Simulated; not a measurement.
# Geometry relaxation, with input and output: Ge4RuSi27 (charge −1) (part 3 of 3)

The same run, continued: Ge4RuSi27 (defect cell, 32 atoms in the cell, total charge −1); DFT PBE, scalar-relativistic, plane waves, PAW, spin-polarised; cutoff 420 eV, 3×3×3 k-mesh, Gaussian smearing of 0.02 eV, collinear spins. The structure derives from a Materials Project entry. It belongs to a series of runs on one base structure; here: Ru on a Si site (e), charge -1, atoms relaxed at the host's cell, started again with a moment of 3 μB.

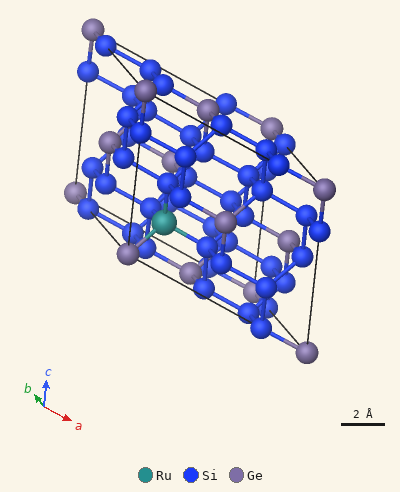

*The geometry at step 2 of the log (ball-and-stick view of the cell of the calculation, seen slightly off an axis).*

### The program's output, continued
```
  k-point 0 ↑: bands = ["-65.0486", "-35.1349", "-35.1349", "-35.1231", "-17.6260", "-17.6260", "-17.6259", "-17.6256", "-17.6255", "-17.6255", "-17.6195", "-17.6195", "-17.6195", "-17.6025", "-17.6025", "-17.6023", "-17.5982", "-17.5982", "-17.5982", "-17.4786", "-17.4786", "-17.4536", "-17.4429", "-17.4429", "-5.3380", "-3.6918", "-3.6918", "-3.5203", "-3.3745", "-3.3745", "-3.3592", "-3.3489", "-3.3489", "-3.3331", "-3.2279", "-3.2279", "-2.4329", "-1.7485", "-1.2613", "-1.2613", "-1.2395", "-1.2395", "-0.5692", "0.6893", "0.6893", "0.8151", "1.0010", "1.0010", "1.0238", "1.0238", "1.0535", "1.0557", "1.1548", "1.1548", "2.6143", "2.6962", "2.7318", "2.7318", "2.7524", "2.7524", "2.8239", "2.8239", "2.8356", "3.1182", "3.1182", "3.1521", "3.6671", "3.7095", "3.7095", "3.9320", "3.9835", "3.9835", "4.0304", "4.5831", "4.5831", "4.6648", "4.6704", "4.6704", "5.0155", "5.1739", "5.2122", "5.2122", "5.2272", "5.2272", "5.2919", "5.8662", "5.8662", "6.1060", "6.1193", "6.1193", "7.1065", "7.5057", "7.5057", "7.5436", "7.6703", "7.6703", "8.0955", "8.1107", "8.1107", "8.8089", "8.8173", "8.8173", "8.9341", "8.9397", "8.9397", "9.0061", "9.0471", "9.0471", "9.1043", "9.3570", "9.3570", "9.5631", "9.5631", "9.5916", "10.1764", "11.1408", "11.1762", "11.1762", "11.1814", "11.1983", "11.1983", "11.2087", "11.3370", "11.3922"]
  k-point 1 ↑: bands = ["-65.0486", "-35.1349", "-35.1349", "-35.1231", "-17.6260", "-17.6260", "-17.6259", "-17.6256", "-17.6255", "-17.6255", "-17.6195", "-17.6195", "-17.6195", "-17.6025", "-17.6024", "-17.6024", "-17.5982", "-17.5982", "-17.5982", "-17.4786", "-17.4786", "-17.4536", "-17.4429", "-17.4429", "-5.1109", "-4.4396", "-3.9626", "-3.8185", "-3.7466", "-3.6270", "-3.1700", "-3.0607", "-2.8581", "-2.7805", "-2.6704", "-2.6057", "-2.3417", "-2.3210", "-1.8667", "-1.3711", "-0.9123", "-0.2970", "-0.1651", "-0.0520", "-0.0030", "0.0058", "0.0334", "0.4943", "0.8734", "0.9277", "1.1306", "1.2141", "1.3976", "2.1448", "2.3844", "2.7782", "2.8138", "2.8802", "2.9523", "2.9832", "3.0641", "3.1430", "3.3934", "3.4991", "3.5060", "3.6122", "3.7853", "3.8613", "3.9220", "4.0142", "4.0520", "4.1213", "4.1863", "4.2089", "4.3527", "4.4674", "4.4727", "4.5326", "4.6460", "4.6967", "4.8779", "4.9977", "5.0927", "5.2229", "5.2432", "5.4669", "5.5299", "5.8085", "5.8386", "6.2417", "7.2192", "7.3109", "7.6259", "7.6695", "7.9888", "8.1091", "8.3522", "8.4849", "8.5080", "9.0093", "9.0144", "9.0637", "9.1299", "9.1725", "9.2296", "9.2730", "9.3356", "9.3716", "9.4725", "9.5268", "9.5938", "9.6168", "9.6792", "9.9171", "9.9238", "10.0296", "10.0985", "10.1065", "10.2231", "10.2825", "10.3530", "10.4879", "10.4967", "10.6102"]
  k-point 2 ↑: bands = ["-65.0486", "-35.1349", "-35.1349", "-35.1231", "-17.6260", "-17.6259", "-17.6259", "-17.6256", "-17.6256", "-17.6255", "-17.6195", "-17.6195", "-17.6195", "-17.6025", "-17.6024", "-17.6024", "-17.5982", "-17.5982", "-17.5982", "-17.4786", "-17.4786", "-17.4536", "-17.4429", "-17.4429", "-4.7147", "-4.7140", "-4.5353", "-4.0034", "-3.3822", "-3.3768", "-3.2230", "-3.1221", "-2.8839", "-2.6610", "-2.3806", "-2.3787", "-2.3151", "-2.2364", "-2.1650", "-1.4885", "-0.3723", "-0.3688", "-0.3377", "-0.2235", "-0.1792", "-0.1619", "-0.0537", "0.0923", "0.6784", "0.9594", "0.9694", "1.1800", "2.1329", "2.5452", "2.5522", "2.6306", "2.7124", "2.7376", "2.8053", "3.0317", "3.0664", "3.3756", "3.4806", "3.4969", "3.5238", "3.6638", "3.7242", "3.8876", "3.8900", "3.9213", "4.0082", "4.0162", "4.2505", "4.2868", "4.3205", "4.3551", "4.4974", "4.5171", "4.5795", "4.7657", "5.1118", "5.1913", "5.2888", "5.3306", "5.3396", "5.4216", "5.5563", "5.5834", "5.8658", "5.8883", "7.1607", "7.5090", "7.5318", "7.9847", "8.0919", "8.0953", "8.3034", "8.3560", "8.4027", "8.4608", "8.5590", "8.6612", "8.6837", "8.8361", "8.9156", "9.0309", "9.1108", "9.1290", "9.5480", "9.5845", "9.6194", "9.9307", "9.9771", "9.9913", "10.2078", "10.2635", "10.3425", "10.5085", "10.5484", "10.6063", "10.7489", "10.7791", "10.7998", "11.0304"]
  k-point 5 ↓: bands = ["-65.0486", "-35.1349", "-35.1349", "-35.1231", "-17.6260", "-17.6259", "-17.6259", "-17.6256", "-17.6256", "-17.6255", "-17.6195", "-17.6195", "-17.6195", "-17.6025", "-17.6024", "-17.6024", "-17.5982", "-17.5982", "-17.5982", "-17.4786", "-17.4786", "-17.4536", "-17.4429", "-17.4429", "-4.8851", "-4.3345", "-4.2481", "-4.1615", "-3.9995", "-3.5312", "-3.4023", "-3.1282", "-3.1185", "-2.7920", "-2.0911", "-2.0162", "-1.9099", "-1.6463", "-1.4869", "-1.1536", "-1.1424", "-0.8698", "-0.5516", "-0.4711", "-0.3942", "-0.3501", "-0.1356", "0.0030", "0.0122", "0.9711", "1.6711", "2.3219", "2.3524", "2.3538", "2.4221", "2.4767", "2.5347", "2.5982", "2.8463", "3.0334", "3.0540", "3.0761", "3.3608", "3.4674", "3.5417", "3.5480", "3.5965", "4.0346", "4.0607", "4.0771", "4.1612", "4.1703", "4.2111", "4.4577", "4.4983", "4.5120", "4.5601", "4.7165", "4.7408", "4.9478", "5.0066", "5.0544", "5.0919", "5.0975", "5.2042", "5.3228", "5.4290", "5.4469", "5.7363", "5.9646", "7.1319", "7.3497", "7.3501", "7.5066", "8.1918", "8.2910", "8.2925", "8.3394", "8.4173", "8.5768", "8.7734", "8.7883", "8.8452", "9.2973", "9.3421", "9.3749", "9.4489", "9.4903", "9.7858", "9.8720", "9.9002", "9.9053", "9.9450", "9.9984", "9.9993", "10.0467", "10.0923", "10.1337", "10.2582", "10.2690", "10.5217", "10.5765", "10.7143", "10.8472"]
--- Relaxed structure (2 steps of the walk, 2 accepted, 0 SCFs on fresh bases) ---
  F+E_penalty+E_count = -40217.04981527 eV   max|allowed force component| = 1.634e-2 eV/Å
  atoms:
    - { symbol: Ru, position: [0.2543342546, 0.2543342546, 0.2543342546] }
    - { symbol: Si, position: [0.7530623167999999, 0.7530623167999999, 0.2529035742] }
    - { symbol: Si, position: [0.7530623167999999, 0.2529035741999999, 0.7530623167999999] }
    - { symbol: Si, position: [0.2529035741999999, 0.7530623167999999, 0.7530623167999999] }
    - { symbol: Si, position: [0.49973398190000007, 0.7495644199, 0.7495644199] }
    - { symbol: Si, position: [0.0004945630000000312, 0.2504207276, 0.7504051446] }
    - { symbol: Si, position: [0.0004945629999999479, 0.7504051446, 0.25042072759999995] }
    - { symbol: Si, position: [0.49446706249999994, 0.25046642899999993, 0.25046642899999993] }
    - { symbol: Si, position: [0.25046642899999993, 0.25046642899999993, 0.49446706249999994] }
    - { symbol: Si, position: [0.7495644199, 0.7495644199, 0.4997339819] }
    - { symbol: Si, position: [0.7504051446000001, 0.2504207276000001, 0.0004945630000000312] }
    - { symbol: Si, position: [0.2504207276000001, 0.7504051446000001, 0.0004945630000000312] }
    - { symbol: Si, position: [0.25046642899999993, 0.49446706249999994, 0.25046642899999993] }
    - { symbol: Si, position: [0.7504051446, 0.0004945629999999479, 0.25042072759999995] }
    - { symbol: Si, position: [0.7495644199, 0.49973398190000007, 0.7495644199] }
    - { symbol: Si, position: [0.2504207276, 0.0004945630000000312, 0.7504051446] }
    - { symbol: Si, position: [0.49926990429999996, 0.7455177114, 0.49926990429999996] }
    - { symbol: Si, position: [0.001229230400000031, 0.24689484429999994, 0.49982079689999986] }
    - { symbol: Si, position: [0.00023736370000004836, 0.7468428333, 0.00023736370000004836] }
    - { symbol: Si, position: [0.49982079689999986, 0.24689484429999994, 0.001229230400000031] }
    - { symbol: Si, position: [0.49926990429999996, 0.49926990429999996, 0.7455177114] }
    - { symbol: Si, position: [0.00023736369999993734, 0.00023736369999993734, 0.7468428333] }
    - { symbol: Si, position: [0.001229230400000031, 0.49982079689999986, 0.24689484429999994] }
    - { symbol: Si, position: [0.49982079689999986, 0.001229230400000031, 0.24689484429999994] }
    - { symbol: Si, position: [0.7455177114, 0.49926990429999996, 0.49926990429999996] }
    - { symbol: Si, position: [0.24689484429999994, 0.001229230400000031, 0.49982079689999986] }
    - { symbol: Si, position: [0.24689484429999994, 0.49982079689999986, 0.001229230400000031] }
    - { symbol: Si, position: [0.7468428333, 0.00023736370000004836, 0.00023736370000004836] }
    - { symbol: Ge, position: [-0.00027883850000002907, 0.4994592359, 0.4994592359] }
    - { symbol: Ge, position: [0.4994592359, -0.00027883850000002907, 0.4994592359] }
    - { symbol: Ge, position: [0.4994592359, 0.4994592359, -0.0002788385] }
    - { symbol: Ge, position: [0.0038294679, 0.0038294679, 0.0038294679] }
--- Löwdin populations: 32 sites ---
  site symbol       q [e]    m [muB]
     0     Ru     16.1008     0.0000
     1     Si      3.9691     0.0000
     2     Si      3.9691     0.0000
     3     Si      3.9691     0.0000
     4     Si      3.9817     0.0000
     5     Si      3.9843     0.0000
     6     Si      3.9843     0.0000
     7     Si      3.9599     0.0000
     8     Si      3.9599     0.0000
     9     Si      3.9817     0.0000
    10     Si      3.9843     0.0000
    11     Si      3.9843     0.0000
    12     Si      3.9599     0.0000
    13     Si      3.9843     0.0000
    14     Si      3.9817     0.0000
    15     Si      3.9843     0.0000
    16     Si      3.9789    -0.0000
    17     Si      3.9805     0.0000
    18     Si      3.9783     0.0000
    19     Si      3.9805     0.0000
    20     Si      3.9789    -0.0000
    21     Si      3.9783     0.0000
    22     Si      3.9805     0.0000
    23     Si      3.9805     0.0000
    24     Si      3.9789    -0.0000
    25     Si      3.9805     0.0000
    26     Si      3.9805     0.0000
    27     Si      3.9783     0.0000
    28     Ge     14.0696     0.0000
    29     Ge     14.0696     0.0000
    30     Ge     14.0696     0.0000
    31     Ge     14.0650     0.0000
  spilling = 0.006811 (of n_electrons = 181.000000)
```

### File populations.tsv
```
# site	symbol	l	j	q_up	q_dn
# orbitals = lowdin
# n_electrons = 181.000000
# spilling = 0.006811
0	Ru	0_4S	-	0.970417	0.970417
0	Ru	0_5S	-	0.295005	0.295004
0	Ru	1_4P	-	2.984205	2.984205
0	Ru	2_4D	-	3.800767	3.800733
1	Si	0_3S	-	0.608401	0.608400
1	Si	1_3P	-	1.376146	1.376145
2	Si	0_3S	-	0.608401	0.608400
2	Si	1_3P	-	1.376146	1.376145
3	Si	0_3S	-	0.608401	0.608400
3	Si	1_3P	-	1.376146	1.376145
4	Si	0_3S	-	0.604462	0.604462
4	Si	1_3P	-	1.386413	1.386411
5	Si	0_3S	-	0.605267	0.605265
5	Si	1_3P	-	1.386887	1.386885
6	Si	0_3S	-	0.605267	0.605265
6	Si	1_3P	-	1.386887	1.386885
7	Si	0_3S	-	0.618383	0.618382
7	Si	1_3P	-	1.361596	1.361588
8	Si	0_3S	-	0.618383	0.618382
8	Si	1_3P	-	1.361596	1.361588
9	Si	0_3S	-	0.604462	0.604462
9	Si	1_3P	-	1.386413	1.386411
10	Si	0_3S	-	0.605267	0.605265
10	Si	1_3P	-	1.386887	1.386885
11	Si	0_3S	-	0.605267	0.605265
11	Si	1_3P	-	1.386887	1.386885
12	Si	0_3S	-	0.618383	0.618382
12	Si	1_3P	-	1.361596	1.361588
13	Si	0_3S	-	0.605267	0.605265
13	Si	1_3P	-	1.386887	1.386885
14	Si	0_3S	-	0.604462	0.604462
14	Si	1_3P	-	1.386413	1.386411
15	Si	0_3S	-	0.605267	0.605265
15	Si	1_3P	-	1.386887	1.386885
16	Si	0_3S	-	0.611419	0.611419
16	Si	1_3P	-	1.378035	1.378035
17	Si	0_3S	-	0.611818	0.611817
17	Si	1_3P	-	1.378418	1.378417
18	Si	0_3S	-	0.611383	0.611382
18	Si	1_3P	-	1.377756	1.377755
19	Si	0_3S	-	0.611818	0.611817
19	Si	1_3P	-	1.378418	1.378417
20	Si	0_3S	-	0.611419	0.611419
20	Si	1_3P	-	1.378035	1.378035
21	Si	0_3S	-	0.611383	0.611382
21	Si	1_3P	-	1.377756	1.377755
22	Si	0_3S	-	0.611818	0.611817
22	Si	1_3P	-	1.378418	1.378417
23	Si	0_3S	-	0.611818	0.611817
23	Si	1_3P	-	1.378418	1.378417
24	Si	0_3S	-	0.611419	0.611419
24	Si	1_3P	-	1.378035	1.378035
25	Si	0_3S	-	0.611818	0.611817
25	Si	1_3P	-	1.378418	1.378417
26	Si	0_3S	-	0.611818	0.611817
26	Si	1_3P	-	1.378418	1.378417
27	Si	0_3S	-	0.611383	0.611382
27	Si	1_3P	-	1.377756	1.377755
28	Ge	0_4S	-	0.658310	0.658309
28	Ge	1_4P	-	1.378663	1.378662
28	Ge	2_3D	-	4.997842	4.997842
29	Ge	0_4S	-	0.658310	0.658309
29	Ge	1_4P	-	1.378663	1.378662
29	Ge	2_3D	-	4.997842	4.997842
30	Ge	0_4S	-	0.658310	0.658309
30	Ge	1_4P	-	1.378663	1.378662
30	Ge	2_3D	-	4.997842	4.997842
31	Ge	0_4S	-	0.673299	0.673299
31	Ge	1_4P	-	1.361116	1.361115
31	Ge	2_3D	-	4.998109	4.998109
```

### Trajectory as extended XYZ (Å, eV, eV/Å), 2 frames, from step=1 to step=2
```
32
Lattice="-5.5007 5.5007 5.5007 5.5007 -5.5007 5.5007 5.5007 5.5007 -5.5007" Properties=species:S:1:pos:R:3:forces:R:3 step=1 energy=-40217.04981
Ru    1.3990    1.3990    1.3990    0.0163   0.0163   0.0163
Si    1.3911    1.3911    6.8936    0.0003   0.0003   0.0017
Si    1.3911    6.8936    1.3911    0.0003   0.0017   0.0003
Si    6.8936    1.3911    1.3911    0.0017   0.0003   0.0003
Si    5.4974    2.7489    2.7489    0.0077   0.0023   0.0023
Si    5.5025    2.7530   -2.7475   -0.0018  -0.0109   0.0035
Si    5.5025   -2.7475    2.7530   -0.0018   0.0035  -0.0109
Si    0.0356    2.7199    2.7199   -0.0122  -0.0018  -0.0018
Si    2.7199    2.7199    0.0356   -0.0018  -0.0018  -0.0122
Si    2.7489    2.7489    5.4974    0.0023   0.0023   0.0077
Si   -2.7475    2.7530    5.5025    0.0035  -0.0109  -0.0018
Si    2.7530   -2.7475    5.5025   -0.0109   0.0035  -0.0018
Si    2.7199    0.0356    2.7199   -0.0018  -0.0122  -0.0018
Si   -2.7475    5.5025    2.7530    0.0035  -0.0018  -0.0109
Si    2.7489    5.4974    2.7489    0.0023   0.0077   0.0023
Si    2.7530    5.5025   -2.7475   -0.0109  -0.0018   0.0035
Si    4.1009    1.3918    4.1009   -0.0057  -0.0143  -0.0057
Si    4.1007    1.3980   -1.3845   -0.0049   0.0126   0.0083
Si    4.1082   -4.1056    4.1082    0.0032  -0.0099   0.0032
Si   -1.3845    1.3980    4.1007    0.0083   0.0126  -0.0049
Si    4.1009    4.1009    1.3918   -0.0057  -0.0057  -0.0143
Si    4.1082    4.1082   -4.1056    0.0032   0.0032  -0.0099
Si    4.1007   -1.3845    1.3980   -0.0049   0.0083   0.0126
Si   -1.3845    4.1007    1.3980    0.0083  -0.0049   0.0126
Si    1.3918    4.1009    4.1009   -0.0143  -0.0057  -0.0057
Si    1.3980    4.1007   -1.3845    0.0126  -0.0049   0.0083
Si    1.3980   -1.3845    4.1007    0.0126   0.0083  -0.0049
Si   -4.1056    4.1082    4.1082   -0.0099   0.0032   0.0032
Ge    5.4963   -0.0015   -0.0015    0.0035  -0.0020  -0.0020
Ge   -0.0015    5.4963   -0.0015   -0.0020   0.0035  -0.0020
Ge   -0.0015   -0.0015    5.4963   -0.0020  -0.0020   0.0035
Ge    0.0211    0.0211    0.0211    0.0006   0.0006   0.0006
32
Lattice="-5.5007 5.5007 5.5007 5.5007 -5.5007 5.5007 5.5007 5.5007 -5.5007" Properties=species:S:1:pos:R:3:forces:R:3 step=2 energy=-40217.04981
Ru    1.3990    1.3990    1.3990    0.0163   0.0163   0.0163
Si    1.3911    1.3911    6.8936    0.0003   0.0003   0.0017
Si    1.3911    6.8936    1.3911    0.0003   0.0017   0.0003
Si    6.8936    1.3911    1.3911    0.0017   0.0003   0.0003
Si    5.4974    2.7489    2.7489    0.0077   0.0023   0.0023
Si    5.5025    2.7530   -2.7475   -0.0018  -0.0109   0.0035
Si    5.5025   -2.7475    2.7530   -0.0018   0.0035  -0.0109
Si    0.0356    2.7199    2.7199   -0.0121  -0.0018  -0.0018
Si    2.7199    2.7199    0.0356   -0.0018  -0.0018  -0.0121
Si    2.7489    2.7489    5.4974    0.0023   0.0023   0.0077
Si   -2.7475    2.7530    5.5025    0.0035  -0.0109  -0.0018
Si    2.7530   -2.7475    5.5025   -0.0109   0.0035  -0.0018
Si    2.7199    0.0356    2.7199   -0.0018  -0.0121  -0.0018
Si   -2.7475    5.5025    2.7530    0.0035  -0.0018  -0.0109
Si    2.7489    5.4974    2.7489    0.0023   0.0077   0.0023
Si    2.7530    5.5025   -2.7475   -0.0109  -0.0018   0.0035
Si    4.1009    1.3918    4.1009   -0.0057  -0.0143  -0.0057
Si    4.1007    1.3980   -1.3845   -0.0048   0.0126   0.0083
Si    4.1082   -4.1056    4.1082    0.0032  -0.0099   0.0032
Si   -1.3845    1.3980    4.1007    0.0083   0.0126  -0.0048
Si    4.1009    4.1009    1.3918   -0.0057  -0.0057  -0.0143
Si    4.1082    4.1082   -4.1056    0.0032   0.0032  -0.0099
Si    4.1007   -1.3845    1.3980   -0.0048   0.0083   0.0126
Si   -1.3845    4.1007    1.3980    0.0083  -0.0048   0.0126
Si    1.3918    4.1009    4.1009   -0.0143  -0.0057  -0.0057
Si    1.3980    4.1007   -1.3845    0.0126  -0.0048   0.0083
Si    1.3980   -1.3845    4.1007    0.0126   0.0083  -0.0048
Si   -4.1056    4.1082    4.1082   -0.0099   0.0032   0.0032
Ge    5.4963   -0.0015   -0.0015    0.0035  -0.0020  -0.0020
Ge   -0.0015    5.4963   -0.0015   -0.0020   0.0035  -0.0020
Ge   -0.0015   -0.0015    5.4963   -0.0020  -0.0020   0.0035
Ge    0.0211    0.0211    0.0211    0.0006   0.0006   0.0006
```

### Summary

| quantity | value |
| --- | --- |
| outcome | converged |
| electrons treated | 181 |
| free energy | −40217.0498 eV |
| Fermi energy | 7.174 eV |
| gap on the k-point mesh | none (metallic) |
| net moment of the cell | 0.00 μB |
| integrated absolute moment | 0.00 μB |
| final volume | 665.76 Å³ |
| largest force (length of the vector) at the end | 0.028 eV/Å |
| hardware | 4 threads of AMD EPYC (Zen 5), 64 GiB of memory available, shared host |
| wall time | 44 s (CPU time 2.8 min) |
| peak memory | 2.3 GiB |

### Notes

The program warns: starting moments were lost or changed.
